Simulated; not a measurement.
**A point defect in ZrO2: densities and their changes**

Supercell: a = 7.67 Å, b = 6.90 Å, c = 10.85 Å, α = 90.00°, β = 90.00°, γ = 90.00°.

Method: DFT PBE, scalar-relativistic, plane waves, PAW.

Core electrons are frozen (PAW), so the maps are meaningful between the atoms, not at the nuclei.

### 1. The defect

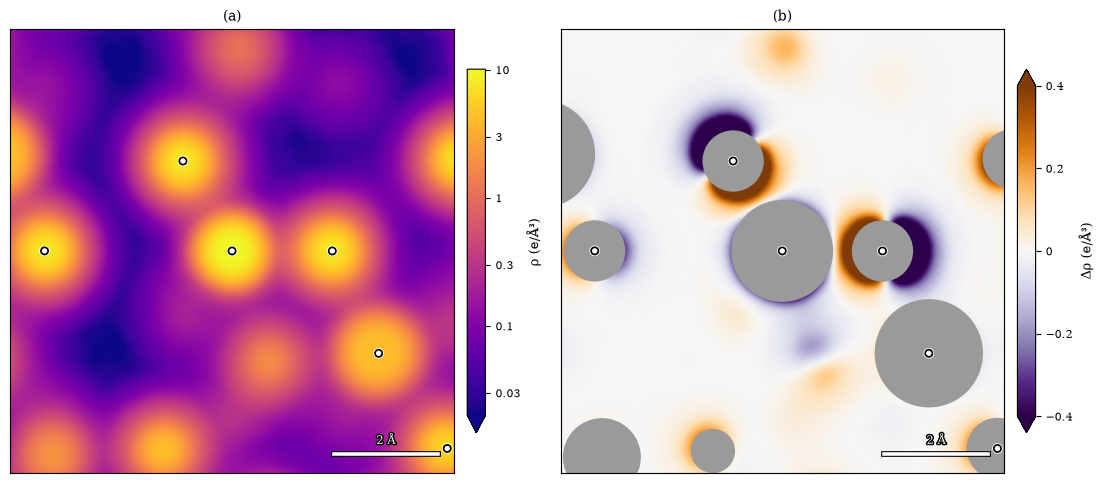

A point defect in ZrO2, in a 48-site supercell (relaxed): (a) valence pseudo-density and (b) its difference from the perfect crystal, on a plane through the defect site (centre) and two of its neighbours; periodic copies of the defect may show near the edges. Circles mark nuclei; grey discs cover the cores in (b).

Host space group Pnma; k mesh 2×2×1, Gaussian smearing of 0.05 eV; spin-polarised. The host cell comes from a database of computed structures, not from a measurement. Periodic copies of the defect are only 6.9 Å apart, so its states may overlap. The defect started at one place with small seeded moments; other sites and spin states weren't tried.

Q: Which defect is it: interstitial Li, interstitial H or Ti on a zirconium site?

A: Ti on a zirconium site: the site holds an atom whose density differs from that of its host twins. Counted by group, the number of valence electrons is unchanged (the map also holds the semicore shells that the PAW files keep).

### 2. States near the Fermi level

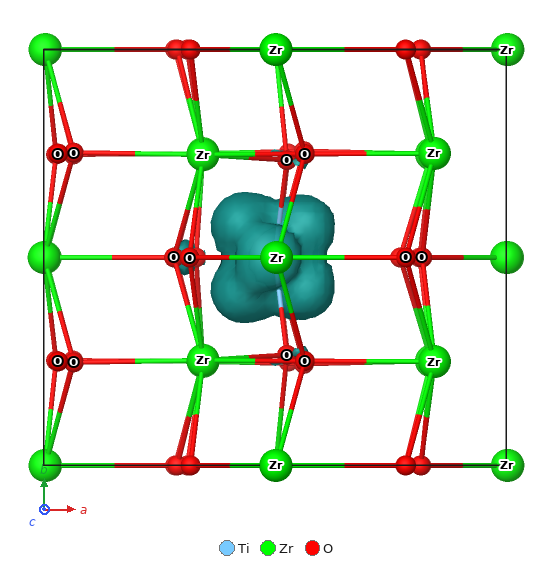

Ti on a zirconium site in ZrO2 (48-site supercell, relaxed). Density of the Kohn–Sham states between +1.60 and +1.76 eV from the Fermi level (set midway between the highest filled and lowest empty level), scaled to one electron: teal surface at 0.03 1/Å³, in the supercell (defect at the centre) seen along the c axis.

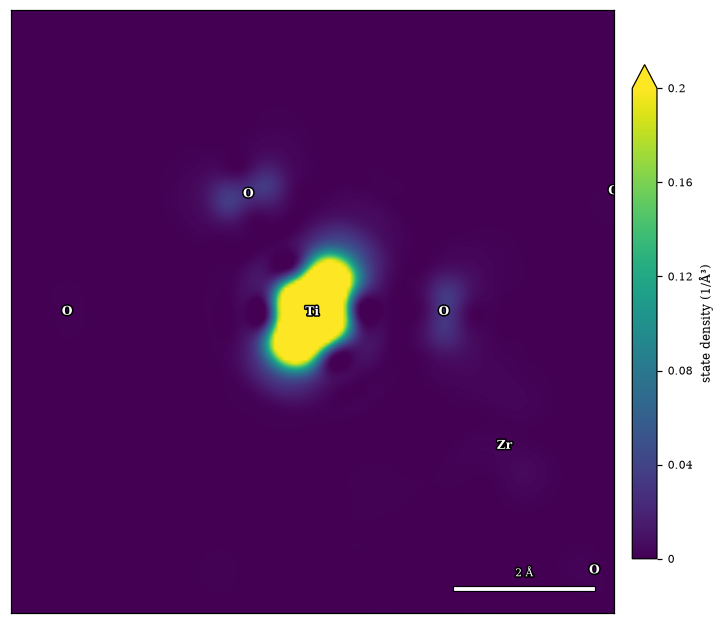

The same field as a map on a plane through the defect site (centre) and two of its neighbours; periodic copies of the defect may show near the edges.

Q: Describe this state.

A: The summed density of these states is localised: over 95 % of it stands above the even share that like atoms far from the site hold, and about 90 % lies on the eight atoms within 2.4 Å of the site, out of 48. The largest shares are on the Ti atom at the site (70 %) and one O atom 1.9 Å from the site (under 10 %). Shares are sums over atomic cells sized by the Bader volumes. Projected on a minimal set of atomic orbitals, a measure other than the cells, its character is Ti 3d (80 %) and O 2p (10 %). The window holds 4 spin-orbitals, empty. The perfect supercell's gap on this k mesh is 4.2 eV (semilocal functionals narrow gaps, and a coarse mesh can miss the band edges).

### 3. Changing the charge

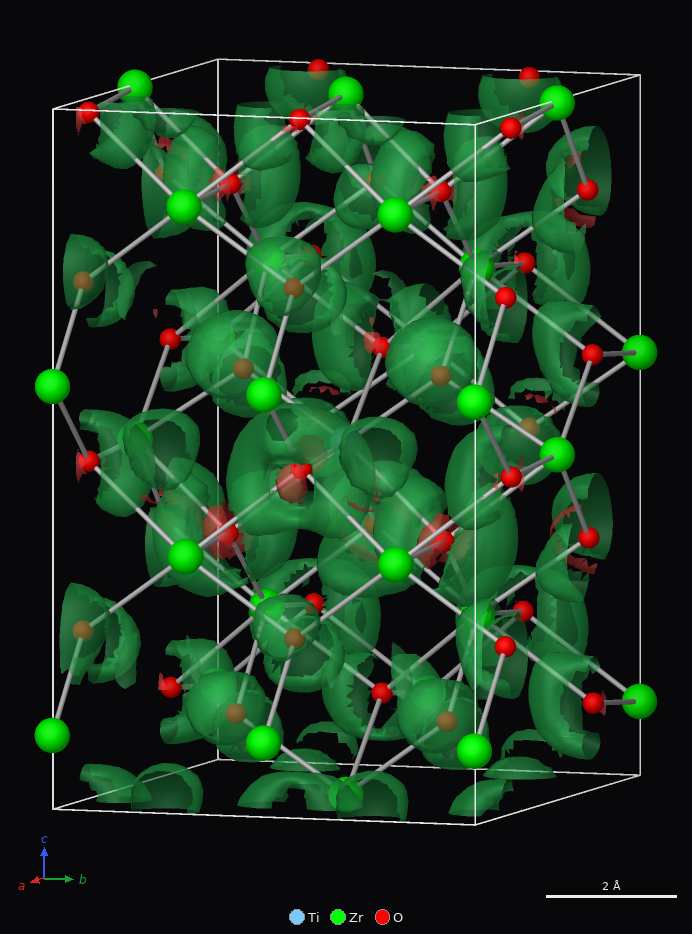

Ti on a zirconium site in ZrO2 (48-site supercell, charge +1 at the neutral defect's positions). Change of density from the neutral defect, for each electron removed, positive where density is lost: green surfaces at +0.003 and red ones at −0.003 1/Å³, in the supercell (defect at the centre) seen slightly off an axis (the regions close to the nuclei are left out). Cores are masked to 1.0 Å (Ti), 1.0 Å (Zr) and 0.6 Å (O).

Host space group Pnma; k mesh 2×2×1, Gaussian smearing of 0.05 eV; spin-polarised; the charge is compensated by a uniform background, with no correction for the cell's size. The host cell comes from a database of computed structures, not from a measurement. Periodic copies of the defect are only 6.9 Å apart, so its states may overlap. The defect started at one place with small seeded moments; other sites and spin states weren't tried.

Q: Where does the charge come from or go?

A: The map is the change of the whole density, so it holds the host's screening as well as the carrier: under 10 % of it stands above the even share that like atoms far from the site hold, and about 20 % lies on the eight atoms within 2.4 Å of the site, out of 48. Shares are sums over atomic cells sized by the Bader volumes. Semilocal functionals spread out holes in oxides and halides, where they can trap themselves on one or two anions. Neither charge state keeps a moment in this calculation; in the one with an odd electron count both spins share partly filled bands, which isn't shown to be the ground state. The charged cell has no gap at its Fermi level and the moment changes by less than the charge: the charge is exchanged largely with partly filled bands or levels, so in this small cell it isn't a clean charge state of the defect, whatever the isolated defect does.

Run times: 4.2 min (neutral defect), 18 s (perfect supercell), 5.6 min (state densities) and 4.8 min (charged defect), on 4 threads of Arm Neoverse N1 (shared host).
